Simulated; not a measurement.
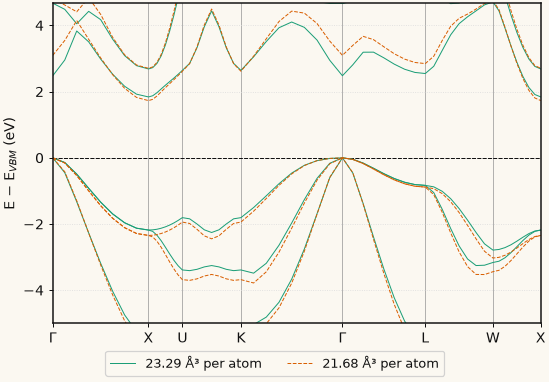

Band structures of AlAs, space group F-43m, 2 atoms in the cell, in two conditions, on a common k axis. Each is counted from its own valence-band top. Level of theory: DFT with r2SCAN, PAW plane waves, no spin polarisation.

What does the change do to the gap?

Answer. At 23.29 Å³ per atom the gap along the path is 1.84 eV, indirect; at 21.68 Å³ per atom the gap along the path is 1.73 eV, indirect. The change is −0.11 eV from the first to the second.

The top valence band spans 2.8 eV in the first set and 3.0 eV in the second.

Time and hardware: of two timed runs behind this (inputs of 2 atoms), the shorter needed 21 s of wall time and the longer 29 s, on one thread (processor not recorded). The program was a development build.
